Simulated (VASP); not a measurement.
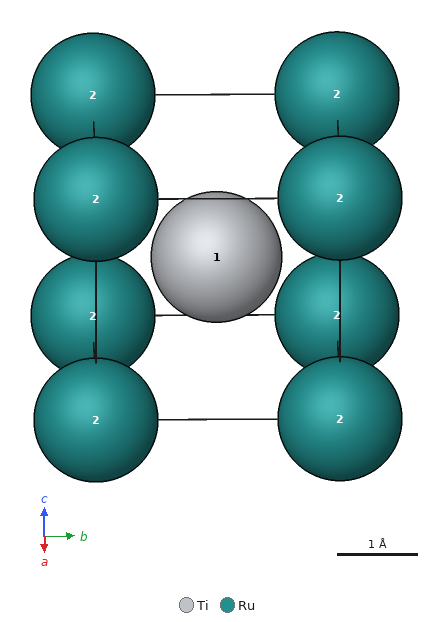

Figure 1. The input geometry (spheres-only view of the cell of the calculation, seen at an oblique angle; atoms are numbered from 1 in the order of the input). An atom can appear more than once, as a periodic image.

## Density-of-states run, with input and output: TiRu

- system: TiRu (Pm-3m, 2 atoms in the cell)
- method: Kohn-Sham DFT of a periodic cell, PBE, VASP PAW PBE potentials, recommended, no spin polarisation (VASP 6.6.1)

The structure derives from an entry of the Crystallography Open Database. The run did not end well.

### OSZICAR
```
N       E                     dE             d eps       ncg     rms          rms(c)
DAV:   1     0.282051666392E+03    0.28205E+03   -0.14278E+04  3360   0.155E+03
DAV:   2    -0.222912477176E+01   -0.28428E+03   -0.27645E+03  3480   0.452E+02
DAV:   3    -0.200522867630E+02   -0.17823E+02   -0.17561E+02  5596   0.103E+02
DAV:   4    -0.206884423514E+02   -0.63616E+00   -0.63447E+00  4100   0.153E+01
DAV:   5    -0.207075332887E+02   -0.19091E-01   -0.19090E-01  4376   0.221E+00    0.138E+01
RMM:   6    -0.194841200201E+02    0.12234E+01   -0.53327E+00  3937   0.201E+01    0.102E+01
RMM:   7    -0.187329323754E+02    0.75119E+00   -0.15948E+00  4072   0.105E+01    0.387E+00
RMM:   8    -0.185477264103E+02    0.18521E+00   -0.52001E-01  4337   0.596E+00    0.154E+00
RMM:   9    -0.185633170333E+02   -0.15591E-01   -0.13667E-01  4548   0.353E+00    0.726E-01
RMM:  10    -0.185635098540E+02   -0.19282E-03   -0.79147E-02  4956   0.163E+00    0.276E-01
[... 80 further cycles ...]
RMM:  91    -0.185662831420E+02    0.17626E-03    0.14904E-03  1498   0.637E-02    0.772E-04
RMM:  92    -0.185660939345E+02    0.18921E-03    0.15810E-03  1449   0.669E-02    0.860E-04
RMM:  93    -0.185658777143E+02    0.21622E-03    0.18205E-03  1462   0.703E-02    0.986E-04
RMM:  94    -0.185656459012E+02    0.23181E-03    0.19285E-03  1398   0.740E-02    0.109E-03
RMM:  95    -0.185653808538E+02    0.26505E-03    0.22233E-03  1482   0.776E-02    0.125E-03
RMM:  96    -0.185650971836E+02    0.28367E-03    0.23507E-03  1394   0.803E-02    0.140E-03
RMM:  97    -0.185647728023E+02    0.32438E-03    0.27123E-03  1461   0.833E-02    0.159E-03
RMM:  98    -0.185644264365E+02    0.34637E-03    0.28613E-03  1424   0.864E-02    0.178E-03
RMM:  99    -0.185640303736E+02    0.39606E-03    0.33043E-03  1396   0.902E-02    0.200E-03
RMM: 100    -0.185636086117E+02    0.42176E-03    0.34765E-03  1458   0.944E-02
   1 F= -.18563609E+02 E0= -.18557300E+02  d E =-.126170E-01
```

### Parts of OUTCAR
```
SYSTEM = TiRu
   PREC = Accurate
   ENCUT = 520
   EDIFF = 1E-7
   ISMEAR = -1
   LREAL = .False.
   LASPH = .True.
   NELM = 100
   ISIF = 2
   GGA = PE

 ion  position               nearest neighbor table
   1  0.500  0.500  0.500-   2 2.66   2 2.66   2 2.66   2 2.66   2 2.66   2 2.66   2 2.66   2 2.66

   2  0.000  0.000  0.000-   1 2.66   1 2.66   1 2.66   1 2.66   1 2.66   1 2.66   1 2.66   1 2.66

  LATTYP: Found a simple cubic cell.
 ALAT       =     3.0670000000

  Lattice vectors:

 A1 = (   3.0670000000,   0.0000000000,   0.0000000000)
 A2 = (   0.0000000000,   3.0670000000,   0.0000000000)
 A3 = (   0.0000000000,   0.0000000000,   3.0670000000)

Analysis of symmetry for initial positions (statically):
=====================================================================
 Subroutine PRICEL returns:
 Original cell was already a primitive cell.

 Routine SETGRP: Setting up the symmetry group for a
 simple cubic supercell.

 Subroutine GETGRP returns: Found 48 space group operations
 (whereof 48 operations were pure point group operations)
 out of a pool of 48 trial point group operations.

The static configuration has the point symmetry O_h .

Analysis of symmetry for dynamics (positions and initial velocities):
=====================================================================
 Subroutine PRICEL returns:
 Original cell was already a primitive cell.

 Routine SETGRP: Setting up the symmetry group for a
 simple cubic supercell.

 Subroutine GETGRP returns: Found 48 space group operations
 (whereof 48 operations were pure point group operations)
 out of a pool of 48 trial point group operations.

The dynamic configuration has the point symmetry O_h .

 Subroutine INISYM returns: Found 48 space group operations
 (whereof 48 operations are pure point group operations),
 and found     1 'primitive' translations

----------------------------------------------------------------------------------------

                                     Primitive cell

  volume of cell :      28.8497

  direct lattice vectors                    reciprocal lattice vectors
     3.067000000  0.000000000  0.000000000     0.326051516  0.000000000  0.000000000
     0.000000000  3.067000000  0.000000000     0.000000000  0.326051516  0.000000000
     0.000000000  0.000000000  3.067000000     0.000000000  0.000000000  0.326051516

  length of vectors
     3.067000000  3.067000000  3.067000000     0.326051516  0.326051516  0.326051516

  position of ions in fractional coordinates (direct lattice)
     0.500000000  0.500000000  0.500000000
     0.000000000  0.000000000  0.000000000

  ion indices of the primitive-cell ions
   primitive index   ion index
                 1           1
                 2           2

----------------------------------------------------------------------------------------

 KPOINTS: Automatic mesh

Automatic generation of k-mesh.
 Grid dimensions read from file:
 generate k-points for:   13   13   13

 Generating k-lattice:

  Cartesian coordinates                     Fractional coordinates (reciprocal lattice)
     0.025080886  0.000000000  0.000000000     0.076923077  0.000000000  0.000000000
     0.000000000  0.025080886  0.000000000     0.000000000  0.076923077  0.000000000
     0.000000000  0.000000000  0.025080886     0.000000000  0.000000000  0.076923077

  Length of vectors
     0.025080886  0.025080886  0.025080886

  Shift w.r.t. Gamma in fractional coordinates (k-lattice)
     0.000000000  0.000000000  0.000000000

 Subroutine IBZKPT returns following result:
 ===========================================

 Found     84 irreducible k-points:

 Following reciprocal coordinates:
            Coordinates               Weight
  0.000000  0.000000  0.000000      1.000000
  0.076923  0.000000  0.000000      6.000000
  0.153846  0.000000  0.000000      6.000000
  0.230769  0.000000  0.000000      6.000000
  0.307692  0.000000  0.000000      6.000000
  0.384615  0.000000  0.000000      6.000000
  0.461538  0.000000  0.000000      6.000000
  0.076923  0.076923  0.000000     12.000000
  0.153846  0.076923  0.000000     24.000000
  0.230769  0.076923  0.000000     24.000000
  0.307692  0.076923  0.000000     24.000000
  0.384615  0.076923  0.000000     24.000000
  0.461538  0.076923  0.000000     24.000000
  0.153846  0.153846  0.000000     12.000000
  0.230769  0.153846  0.000000     24.000000
  0.307692  0.153846  0.000000     24.000000
  0.384615  0.153846  0.000000     24.000000
  0.461538  0.153846  0.000000     24.000000
  0.230769  0.230769  0.000000     12.000000
  0.307692  0.230769  0.000000     24.000000
  0.384615  0.230769  0.000000     24.000000
  0.461538  0.230769  0.000000     24.000000
  0.307692  0.307692  0.000000     12.000000
  0.384615  0.307692  0.000000     24.000000
 [... further k-points ...]
   k-points           NKPTS =     84   k-points in BZ     NKDIM =     84   number of bands    NBANDS=     20
   number of dos      NEDOS =    301   number of ions     NIONS =      2
   total plane-waves  NPLWV =  13824
   dimension x,y,z NGX =    24 NGY =   24 NGZ =   24
   dimension x,y,z NGXF=    48 NGYF=   48 NGZF=   48
   ions per type =               1   1
   NGX,Y,Z   is equivalent  to a cutoff of  13.01, 13.01, 13.01 a.u.
   NGXF,Y,Z  is equivalent  to a cutoff of  26.02, 26.02, 26.02 a.u.
 SYSTEM =  TiRu
   PREC   = accura    normal or accurate (medium, high low for compatibility)
   ISTART =      0    job   : 0-new  1-cont  2-samecut
   ICHARG =      2    charge: 1-file 2-atom 10-const
   ISPIN  =      1    spin polarized calculation?
   LNONCOLLINEAR =      F non collinear calculations
   LSORBIT =      F    spin-orbit coupling
   LASPH  =      T    aspherical Exc in radial PAW
   ENCUT  =  520.0 eV  38.22 Ry    6.18 a.u.   5.70  5.70  5.70*2*pi/ulx,y,z
   NELM   =    100;   NELMIN=  2; NELMDL= -5     # of ELM steps
   EDIFF  = 0.1E-06   stopping-criterion for ELM
   LREAL  =      F    real-space projection
   EDIFFG = 0.1E-05   stopping-criterion for IOM
   NSW    =      0    number of steps for IOM
   IBRION =     -1    ionic relax: 0-MD 1-quasi-New 2-CG
   NFREE  =      0    steps in history (QN), initial steepest desc. (CG)
   ISIF   =      2    stress and relaxation
   ISYM   =      2    0-nonsym 1-usesym 2-fastsym
   POTIM  = 0.5000    time-step for ionic-motion
   TEBEG  =    0.0;   TEEND  =   0.0 temperature during run
   PSTRESS=    0.0 pullay stress
   NELECT =      26.0000    total number of electrons
   NUPDOWN=      -1.0000    fix difference up-down
   EMIN   =  10.00;   EMAX   =-10.00  energy-range for DOS
   EFERMI =   0.00;   METHOD = LEGACY
   ISMEAR =    -1;   SIGMA  =   0.08  broadening in eV -4-tet -1-fermi 0-gaus
   EFERMI_NEDOS =   21; number of points for ismear=-14 and -15
   IALGO  =     68    algorithm
   IMIX   =      4    mixing-type and parameters
     AMIX     =   0.40;   BMIX     =  1.00
     AMIX_MAG =   1.60;   BMIX_MAG =  1.00
  volume/ion in A,a.u.               =      14.42        97.34
  Fermi-wavevector in a.u.,A,eV,Ry     =   1.581317  2.988255 34.022215  2.500562
  Thomas-Fermi vector in A             =   2.681411
   LORBIT       =      0    0 simple, 1 ext, 2 COOP (PROOUT), +10 PAW based schemes
   GGA     = PE    functional components
   LHFCALC =     F    Hartree Fock is set to
   AEXX    =    0.0000 exact exchange contribution
   IVDW    =     0    specifies the selected vdW correction
   LEPSILON=     F    determine dielectric tensor
   LRPA    =     F    only Hartree local field effects (RPA)
 non-spin polarized calculation
 RMM-DIIS sequential band-by-band and
  energy-cutoff  :      520.00
  volume of cell :       28.85
 maximum number of plane-waves:       792
 NGX is ok and might be reduce to    24
   NGX = 11   NGY = 11   NGZ = 11

 number of electron      26.0000015 magnetization

 Free energy of the ion-electron system (eV)
  ---------------------------------------------------
  ext. energy  EPLUGINS =         0.00000000
  ---------------------------------------------------
  free energy    TOTEN  =       -18.56360861 eV

  energy without entropy =      -18.55099158  energy(sigma->0) =      -18.55730009

 E-fermi :  11.2968     XC(G=0): -13.0845     alpha+bet :-19.1588

 val. band max:       11.2958973236   @ k =   0.4615   0.1538   0.0000
 cond. band min:      11.3052676816   @ k =   0.4615   0.4615   0.0769
 fundamental gap:      0.0093703580
 Fermi energy:        11.2968159135

 k-point     1 :       0.0000    0.0000    0.0000
  band No.  band energies     occupation
      1     -45.9383      2.00000
      2     -31.4125      2.00000
      3     -31.4125      2.00000
      4     -31.4125      2.00000
      5     -22.0525      2.00000
      6     -22.0525      2.00000
      7     -22.0525      2.00000
      8       4.0106      2.00000
      9       6.3020      2.00000
     10       6.3020      2.00000
     11       9.7421      2.00000
     12       9.7421      2.00000
     13       9.7421      2.00000
     14      12.7530      0.00000
     15      12.7530      0.00000
     16      14.4573      0.00000
     17      14.4573      0.00000
     18      14.4573      0.00000
     19      20.6237      0.00000
     20      20.6244      0.00000

 k-point     2 :       0.0769    0.0000    0.0000
  band No.  band energies     occupation
      1     -45.9372      2.00000
      2     -31.4203      2.00000
      3     -31.4114      2.00000
      4     -31.4114      2.00000
      5     -22.0671      2.00000
      6     -22.0527      2.00000
      7     -22.0527      2.00000
      8       4.1342      2.00000
      9       6.3605      2.00000
     10       6.3924      2.00000
     11       9.7222      2.00000
     12       9.7222      2.00000
     13       9.7820      2.00000
     14      12.6412      0.00000
     15      12.7931      0.00000
     16      14.2398      0.00000
     17      14.2398      0.00000
     18      14.3939      0.00000
     19      20.1705      0.00000
     20      20.9831      0.00000

 k-point     3 :       0.1538    0.0000    0.0000
  band No.  band energies     occupation
      1     -45.9344      2.00000
      2     -31.4419      2.00000
      3     -31.4081      2.00000
      4     -31.4081      2.00000
      5     -22.1074      2.00000
      6     -22.0532      2.00000
      7     -22.0532      2.00000
      8       4.4927      2.00000
      9       6.5328      2.00000
     10       6.6490      2.00000
     11       9.6702      2.00000
     12       9.6702      2.00000
     13       9.8981      2.00000
     14      12.3234      0.00001
     15      12.9042      0.00000
     16      13.7178      0.00000
     17      13.7178      0.00000
     18      14.2130      0.00000
     19      19.0644      0.00000
     20      21.9279      0.00000

 k-point     4 :       0.2308    0.0000    0.0000
  band No.  band energies     occupation
      1     -45.9303      2.00000
      2     -31.4721      2.00000
      3     -31.4035      2.00000
      4     -31.4035      2.00000
      5     -22.1637      2.00000
      6     -22.0539      2.00000
      7     -22.0539      2.00000
      8       5.0478      2.00000
      9       6.8075      2.00000
     10       7.0275      2.00000
     11       9.6048      2.00000
     12       9.6048      2.00000
     13      10.0787      2.00000
     14      11.8483      0.00203
     15      13.0566      0.00000
     16      13.1073      0.00000
     17      13.1073      0.00000
     18      13.9422      0.00000
     19      17.7146      0.00000
     20      23.8738      0.00000

 k-point     5 :       0.3077    0.0000    0.0000
  band No.  band energies     occupation
      1     -45.9260      2.00000
      2     -31.5041      2.00000
      3     -31.3986      2.00000
      4     -31.3986      2.00000
      5     -22.2230      2.00000
      6     -22.0547      2.00000
      7     -22.0547      2.00000
      8       5.7254      2.00000
      9       7.1595      2.00000
     10       7.4537      2.00000
     11       9.5468      2.00000
     12       9.5468      2.00000
     13      10.3000      1.99999
     14      11.2893      1.04723
     15      12.5525      0.00000
     16      12.5525      0.00000
     17      13.1929      0.00000
     18      13.6264      0.00000
     19      16.4147      0.00000
     20      22.1327      0.00000

 [... the levels of 18 k-points are left out ...]

 k-point    24 :       0.3846    0.3077    0.0000
  band No.  band energies     occupation
      1     -45.9063      2.00000
      2     -31.5358      2.00000
      3     -31.5042      2.00000
      4     -31.3845      2.00000
      5     -22.2322      2.00000
      6     -22.1795      2.00000
      7     -22.0411      2.00000
      8       6.5246      2.00000
      9       6.9329      2.00000
     10       8.5066      2.00000
     11       8.9465      2.00000
     12       9.2825      2.00000
     13      10.2504      2.00000
     14      12.0321      0.00020
     15      12.5249      0.00000
     16      13.0996      0.00000
     17      13.6932      0.00000
     18      14.6789      0.00000
     19      15.9487      0.00000
     20      21.4270      0.00000

 [... further k-points ...]

------------------------ aborting loop EDIFF was not reached (unconverged)  ----------------------------

  FORCE on cell =-STRESS in cart. coord.  units (eV):
  Direction    XX          YY          ZZ          XY          YZ          ZX
  --------------------------------------------------------------------------------------
  -------------------------------------------------------------------------------------
  Total        0.5271699      0.5271699      0.5271699     -0.0000000     -0.0000000     -0.0000000
  in kB       29.2765450     29.2765450     29.2765450     -0.0000000     -0.0000000     -0.0000000
  external PRESSURE =      29.2765450 kB  Pullay stress =       0.0000000 kB

 VOLUME and BASIS-vectors are now :
 -----------------------------------------------------------------------------
  energy-cutoff  :      520.00
  volume of cell :       28.85
      direct lattice vectors                 reciprocal lattice vectors
     3.067000000  0.000000000  0.000000000     0.326051516  0.000000000  0.000000000
     0.000000000  3.067000000  0.000000000     0.000000000  0.326051516  0.000000000
     0.000000000  0.000000000  3.067000000     0.000000000  0.000000000  0.326051516

 POSITION                                       TOTAL-FORCE (eV/Angst)
 -----------------------------------------------------------------------------------
      1.53350      1.53350      1.53350         0.000000      0.000000      0.000000
      0.00000      0.00000      0.00000         0.000000      0.000000      0.000000
 -----------------------------------------------------------------------------------
    total drift:                                0.000000      0.000000     -0.000000

  FREE ENERGIE OF THE ION-ELECTRON SYSTEM (eV)
  ---------------------------------------------------
  free  energy   TOTEN  =       -18.5636086117 eV

  energy  without entropy=      -18.5509915764  energy(sigma->0) =      -18.55730009
```

### CONTCAR
```
TiRu
   1.00000000000000
     3.0670000000000002    0.0000000000000000    0.0000000000000000
     0.0000000000000000    3.0670000000000002    0.0000000000000000
     0.0000000000000000    0.0000000000000000    3.0670000000000002
  Ti              Ru
     1     1
Direct
     0.5000000000000000    0.5000000000000000    0.5000000000000000
     0.0000000000000000    0.0000000000000000    0.0000000000000000

  0.00000000E+00  0.00000000E+00  0.00000000E+00
  0.00000000E+00  0.00000000E+00  0.00000000E+00
```

The run was set up as follows.

### INCAR
```
SYSTEM = TiRu
PREC     = Accurate       ! precision mode
ENCUT    = 520            ! plane-wave cutoff, eV
EDIFF    = 1E-7           ! SCF threshold, eV
ISMEAR   = -1             ! smearing method
SIGMA    = 0.08           ! smearing width, eV
LREAL    = .False.        ! projectors in reciprocal space
LASPH    = .True.         ! aspherical terms in the spheres
NELM     = 100            ! most SCF steps
ALGO     = Fast           ! electronic algorithm
ISIF     = 2              ! what is computed and relaxed
LWAVE    = .False.        ! write WAVECAR
LCHARG   = .True.         ! write CHGCAR
LMAXMIX  = 4              ! l up to which the mixer works
GGA      = PE             ! functional
NBANDS   = 20             ! bands
```

### KPOINTS
```
Automatic mesh
0
Gamma
  13 13 13
  0 0 0
```

### POSCAR
```
TiRu
1.0
    3.0670000000      0.0000000000      0.0000000000
    0.0000000000      3.0670000000      0.0000000000
    0.0000000000      0.0000000000      3.0670000000
Ti Ru
1 1
Direct
    0.5000000000      0.5000000000      0.5000000000
    0.0000000000      0.0000000000      0.0000000000
```

Command:
```bash
cat potpaw_PBE.64/Ti_sv/POTCAR potpaw_PBE.64/Ru_pv/POTCAR > POTCAR
mpirun -np 1 vasp_std > vasp.out
```

### What the run reported

```tsv
quantity	value
outcome	not converged
space group (tolerance 0.01 Å)	Pm-3m (221)
hardware	1 thread of Intel Xeon (Sapphire Rapids), 192 GiB of memory available, shared host
wall time	2.2 min
peak memory	0.17 GiB
```

### Diagnosis

The run did not converge. Its last values are not results.
